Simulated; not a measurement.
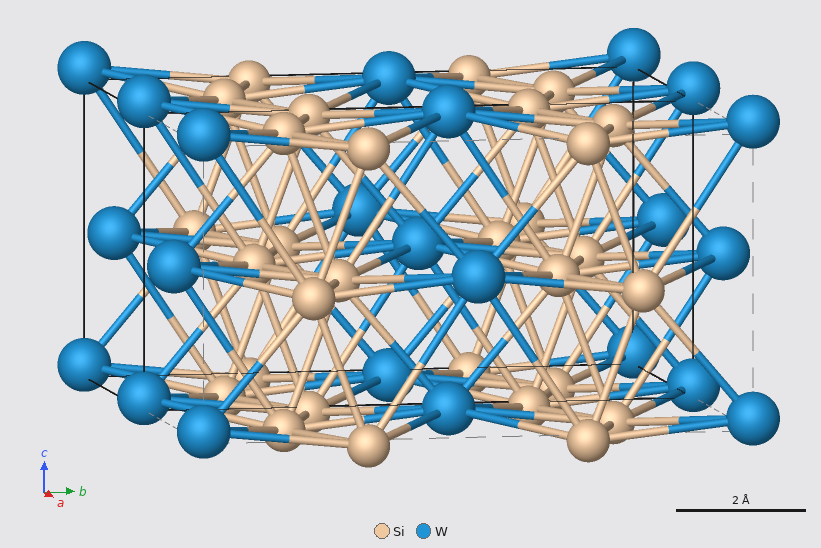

This ball-and-stick model is shown slightly off an axis. The picture spans 2×1×1 cells, one conventional unit cell being drawn with solid lines.

Si$_{2}$W, space group Fmm2 (No. 42), a = 4.60 Å, b = 8.74 Å, c = 4.66 Å, α = 90.00°, β = 90.00°, γ = 90.00°.

Method used: DFT PBEsol, scalar-relativistic, plane waves, PAW. It ran with plane-wave cutoff 420 eV, k-points about 0.17 Å⁻¹ apart, Gaussian smearing of 0.1 eV, no spin polarisation.

### Classify it as metallic or gapped, with the value.

No gap: in this calculation bands cross the Fermi level.

### What is the pressure at this volume?

The computed pressure is -19.9 GPa (stretched: it would shrink). The stress isn't hydrostatic: its largest component is 37.5 GPa in size.

The initial geometry was a structure as deposited in the Crystallography Open Database. The cell was then strained or its atoms displaced on purpose. It went into a calculation with the program.

At this level of theory the cell isn't at rest (stretched, at -20 GPa and forces up to 2.5 eV/Å), so its distances can differ from those at equilibrium, the more so the softer the solid.

Time and hardware: the PBEsol single point behind this (3 atoms in its input) needed 38 s of wall time on one thread (processor not recorded). The program was a development build.
